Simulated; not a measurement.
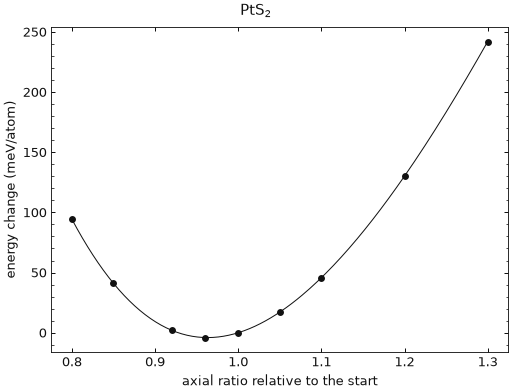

The figure shows the energy change against relative axial ratio for PtS₂, space group P-3m1 (No. 164).

Structure:
```yaml
crystal:
  lattice:
    - [3.54320, 0.00000, 0.00000]
    - [-1.77160, 3.06850, 0.00000]
    - [0.00000, 0.00000, 5.03880]
  atoms:
    - { symbol: Pt, position: [0.00000, 0.00000, 0.00000] }
    - { symbol: S, position: [0.33333, 0.66667, 0.25000] }
    - { symbol: S, position: [0.66667, 0.33333, 0.75000] }
```

How it was computed, with an electronic-structure code: deformation of a crystal at fixed volume, lengths along the axis scaled against those across it, fractional coordinates fixed, by plane-wave density functional theory with PAW datasets, free energies less that of the undisturbed cell, pressure positive in compression; scalar-relativistic. Level: PBE, no spin polarisation.

```json
{"setting": "wave cutoff", "value": "420 eV"}
{"setting": "k mesh", "value": "12×12×8"}
{"setting": "occupations", "value": "Gaussian"}
{"setting": "smearing width", "value": "0.05 eV"}
{"setting": "k shift", "value": "(0, 0, 0) (mesh steps)"}
{"setting": "start", "value": "as given"}
{"setting": "path", "value": "axial"}
{"setting": "axis direction", "value": "(0, 0, 1) (Cartesian unit vector)"}
```

From this curve and the settings, what does the calculation give for the pressure and gap on the k mesh at the same points?

The pressure rises from −5.6 GPa at relative axial ratio 0.80 to 8.5 GPa at 1.30, and changes sign near 0.94. The gap on the k mesh is zero at relative axial ratio 0.80 and 0.85 and open elsewhere, at most 0.781 eV at 1.20.

| axial ratio relative to the start | pressure (GPa) | gap on the k mesh (eV) |
| --- | --- | --- |
| 0.80 | −5.6 | 0.000 |
| 0.85 | −3.5 | 0.000 |
| 0.92 | −0.6 | 0.185 |
| 0.96 | 0.9 | 0.381 |
| 1.00 | 2.4 | 0.552 |
| 1.05 | 4.0 | 0.708 |
| 1.10 | 5.3 | 0.772 |
| 1.20 | 7.3 | 0.781 |
| 1.30 | 8.5 | 0.506 |

Keep in mind: gap closes along the scan on a mesh chosen for the insulator; reference crystal is not relaxed; the atomic fractions, and in a volume scan the shape, are frozen while scaling, which makes layered, chain and framework solids too stiff.

Run times: 9 of the runs behind this (PBE single point; inputs of 3 atoms) took 2.8 to 3.4 s of wall time each (median 3.1 s), on one thread of Intel Xeon 6975P-C (Granite Rapids). Launch command: `dft run input.yaml --threads 1 --pin off --max-ram 2560MiB --backend cpu --events-out ev --progress --plain --runs-dir out`. The hosts were shared, and the program was a development build.
